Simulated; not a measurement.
# Calculations on TiFe

## 1. Relaxation

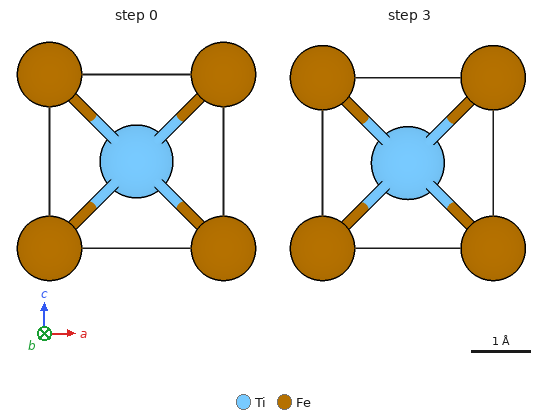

The structure of solid TiFe (set up in Pm-3m) (coarse preliminary run) before (left) and after (right) a relaxation, at one scale.

A ball-and-stick model of the cell of the calculation, seen along the b axis.

Theory: DFT PBEsol, scalar-relativistic, plane waves, PAW.

Input
```yaml
crystal:
  lattice:
    - [2.976, 0.0, 0.0]
    - [0.0, 2.976, 0.0]
    - [0.0, 0.0, 2.976]
  atoms:
    - { symbol: Ti, position: [0.5, 0.5, 0.5] }
    - { symbol: Fe, position: [0.0, 0.0, 0.0], spin: 0.14 }
basis:
  ecutwfc: 420
kpoints:
  mp_grid: { grid: [6, 6, 6] }
hamiltonian:
  xc: pbesol
scf:
  occupations: { method: gaussian, width: 0.1 }
output:
  forces: true
  stress: true
  eigenvalues: true
  populations: true
magnetization:
  spin_polarized: true
relax:
  adjacent_minimum: "off"
  f_tol: 0.05
  max_steps: 80
  cell: { stress_tol: 0.5 }
```

Launched with:
```bash
dft run input.yaml --threads 1 --pin off --max-ram 2560MiB --backend cpu --events-out ev --progress --plain --runs-dir out
```

What changed between the two?

Answer. The atoms keep their places relative to the cell (all moves are under 0.005 Å). The drawn cell changes as follows: a = b = c 2.976 → 2.920 Å (−1.9 %); the volume changes by −5.5 %. Some distances before and after: Ti1–Ti1 2.976 → 2.920 Å, Ti1–Fe2 2.577 → 2.529 Å. The space group stays Pm-3m (No. 221). Over 2 accepted moves (3 points after the start) the energy falls by 25.6 meV per atom. All forces vanish by symmetry, so only the cell relaxes. The pressure goes from −10.68 to −0.05 GPa. At 1 point the geometry stayed and the basis and grid were re-selected for the new cell (energy shift of 0.2 meV per atom at most each time). The run took 6.9 s on 1 thread of Arm Neoverse V2, on a shared host, peak memory 0.3 GiB.

## 2. A change

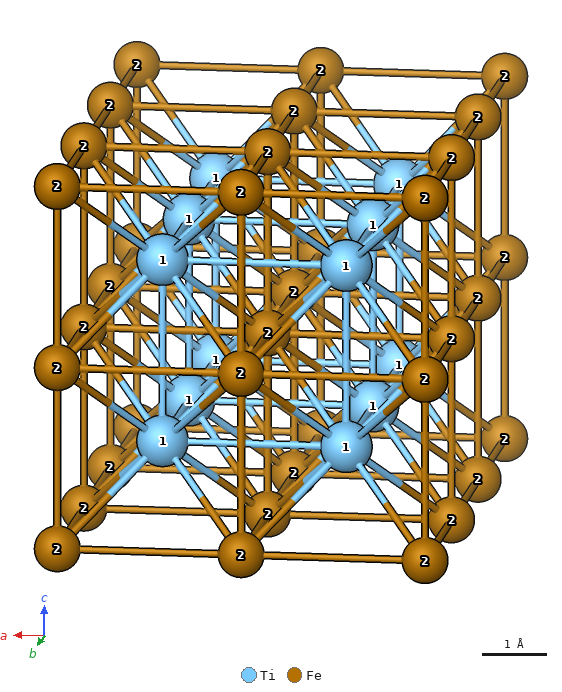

Reference structure: solid TiFe (set up in Pm-3m). The picture is a ball-and-stick view of the cell of the calculation, repeated 2 × 3 × 2 with one cell outlined, seen from a free direction.

Computed with an electronic-structure code, DFT PBEsol, scalar-relativistic, plane waves, PAW. Settings: plane-wave cutoff 420 eV; k-point mesh 18 × 18 × 18; occupations gaussian; smearing width 0.1 eV; no spin polarisation.

The variant: Biaxial strain in the a–b plane, −3.0 %, is applied. The c axis and the atoms are relaxed.

What does the calculation give for the changed structure?

The energy rises by 34.2 meV per atom. Pressure: 0.0 GPa before, 10.1 GPa after. The principal stresses (compression positive) are 0.0 GPa along c and 15.2 GPa across it. The drawn cell changes as follows: a = b 2.916 → 2.829 Å (−3.0 %), c 2.916 → 2.969 Å (+1.8 %); the volume changes by −4.2 %. The atoms keep their places relative to the cell (all moves are under 0.005 Å). Among the bonded contacts that change: Ti–Ti 2.916 → 2.829 to 2.969 Å, Fe–Fe 2.916 → 2.829 to 2.969 Å, Fe–Ti 2.526 → 2.491 Å. The space group (tolerance 0.01 Å) goes from Pm-3m (No. 221) to P4/mmm (No. 123).

The changed structure in the same view:

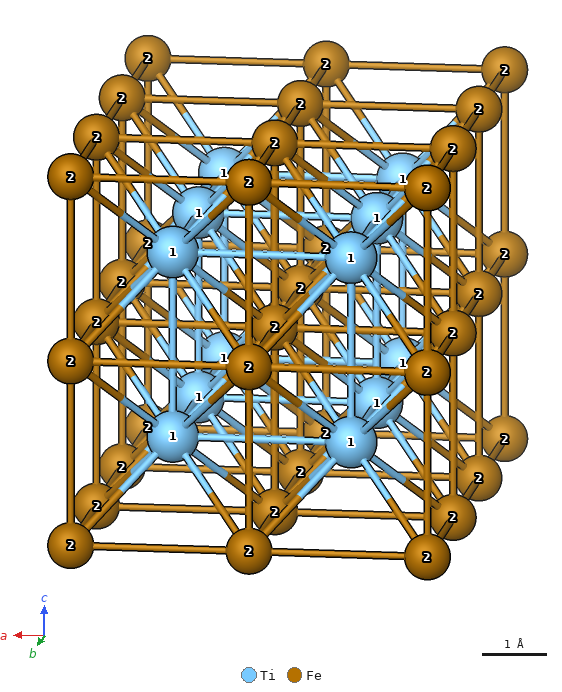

Limits of the set-up: an element that often carries a moment was run without spin polarisation.

## 3. Series

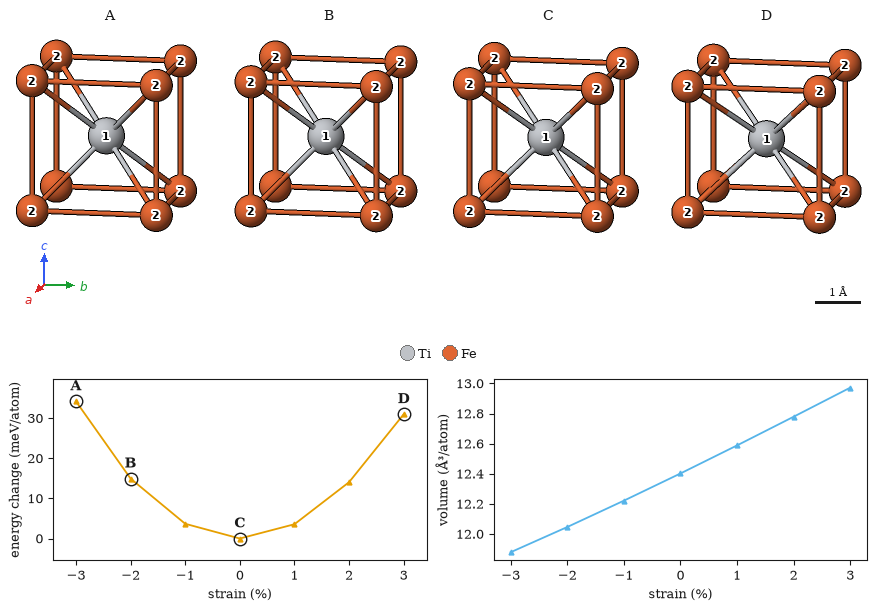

Members of a series of calculations on crystalline TiFe (set up in Pm-3m), marked on the first curve. The picture is a ball-and-stick view of the cell of the calculation, seen slightly off an axis.

Computed with DFT PBEsol, scalar-relativistic, plane waves, PAW. Settings: plane-wave cutoff 420 eV; k-point mesh 18 × 18 × 18; occupations gaussian; smearing width 0.1 eV; no spin polarisation.

Which kind of strain is it, and how does the structure respond?

Biaxial strain in the a–b plane, c and atoms relaxed. A (strain −3.0 %): energy change 34.2 meV/atom, volume 11.88 Å³ per atom. B (strain −2.0 %): energy change 14.9 meV/atom, volume 12.05 Å³ per atom. C (strain 0.0 %): energy change 0.0 meV/atom, volume 12.40 Å³ per atom. D (strain 3.0 %): energy change 31.0 meV/atom, volume 12.97 Å³ per atom. The rest compares A with D. The drawn cell changes as follows: a = b 2.829 → 3.004 Å (+6.2 %), c 2.969 → 2.875 Å (−3.1 %); the volume changes by +9.2 %. Some distances before and after: Ti–Ti 2.829 → 3.004 Å, Fe–Fe 2.829 → 3.004 Å, Ti–Ti 2.969 → 2.875 Å.

Limits of the set-up: an element that often carries a moment was run without spin polarisation.
